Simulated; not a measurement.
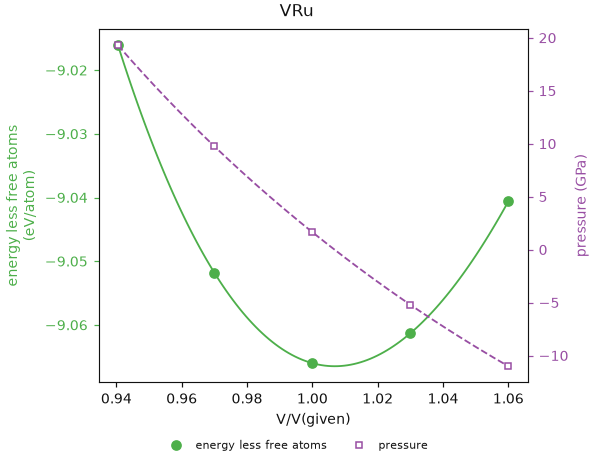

Calculation: periodic Kohn-Sham DFT of a crystal at fixed atoms, scaled to the stated factor times the given cell; pressure positive in compression, energy less spherical unpolarised free atoms. Level: PBE, collinear spin.

- method: all-electron LAPW
- relativity: scalar
- k mesh: 11×11×11
- occupations: Fermi–Dirac
- smearing width: 0.08 eV
- basis error target: 0.25 (meV/atom)
- nucleus: Gaussian

Cell as given: a = 3.000 Å, b = 3.000 Å, c = 3.000 Å, α = 90.00°, β = 90.00°, γ = 90.00°; 2 atoms.

Energy less free atoms and pressure against V/V(given) for VRu, space group Pm-3m (No. 221).

V(given) is 13.50 Å³/atom.

A third-order Birch–Murnaghan fit gives V0 = 13.59 Å³/atom, B0 = 241 GPa and B′ = 4.6. The energy less free atoms is −9.0161 eV/atom at V/V(given) 0.941 and −9.0406 eV/atom at 1.060; the lowest computed point is at V/V(given) 1.000 (−9.0660 eV/atom). The pressure falls from 19.3 GPa at V/V(given) 0.941 to −11.0 GPa at 1.060, and changes sign near 1.007.

One of the inputs:
```
crystal:
  lattice:
    - [3.0, 0.0, 0.0]
    - [0.0, 3.0, 0.0]
    - [0.0, 0.0, 3.0]
  atoms:
    - { symbol: V, position: [0.5, 0.5, 0.5], spin: 1.5 }
    - { symbol: Ru, position: [0.0, 0.0, 0.0] }
magnetization:
  spin_polarized: true
kpoints:
  mp_grid: { grid: [11, 11, 11] }
  band_path:
    path:
      - [0.0, 0.0, 0.0]
      - [0.0, 0.5, 0.0]
      - [0.5, 0.5, 0.0]
      - [0.0, 0.0, 0.0]
      - [0.5, 0.5, 0.5]
      - [0.0, 0.5, 0.0]
      - [0.5, 0.5, 0.5]
      - [0.5, 0.5, 0.0]
    npoints: 8
scf:
  occupations: { method: fermi_dirac, width: 0.08 }
hamiltonian:
  xc: pbe
  pseudopotentials: { kind: all_electron, lapw: { basis_error: 0.00025 } }
output:
  forces: true
  stress: true
  eigenvalues: true
  populations: true
  dos: { projected: true, de: 0.2, e_range: [-14, 8] }
```

Command:
```bash
dft run input.yaml --threads 1 --pin off --max-ram 3072MiB --backend cpu --events-out ev --progress --plain --runs-dir out
```

Timing: 5 timed runs behind this (inputs of 2 atoms) needed 60 to 77 s of wall time each (median 72 s), on one thread (processor not recorded). The program was a development build.
